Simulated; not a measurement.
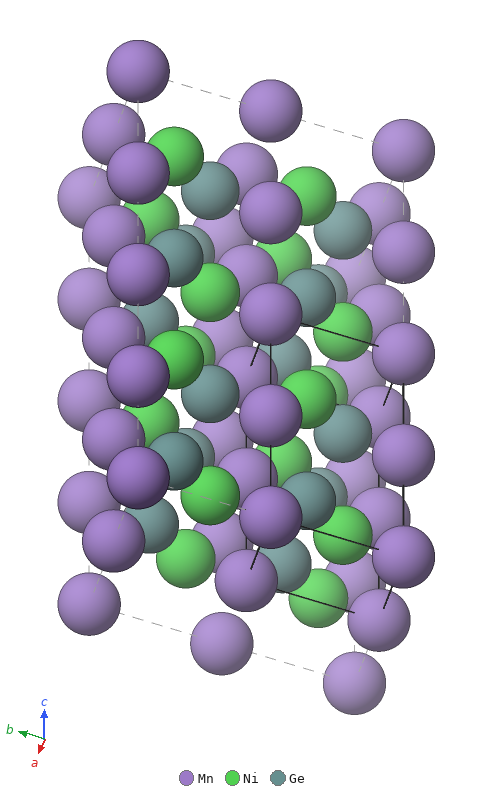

Spheres-only drawing of the structure, looking from a general direction. The picture spans 2×2×2 cells, one conventional unit cell being drawn with solid lines.

It has the composition MnNiGe. The atoms follow space group P6_3/mmc (No. 194); the Bravais lattice is primitive hexagonal. Among the common structure types it is ZrBeSi type. It has 6 atoms to the cell (2 Mn, 2 Ni, 2 Ge). Around each Mn lie six Ni, six Ge and two Mn. Each Ni has six Mn and five Ge. Around each Ge lie six Mn and five Ni.

The structure was taken from a structure listed in the Materials Project. Earlier steps of the study, as a rule a relaxation of our own, may have changed the cell and positions, so they can lie some per cent off the listed ones. It was set up as input for a calculation with the program.

Time and hardware: the PBE phonon run behind this lasted 5.5 min of wall time on one thread of Intel Xeon at 2.7 GHz, with a peak memory of 1.9 GiB. The host was shared, and the program was a development build.
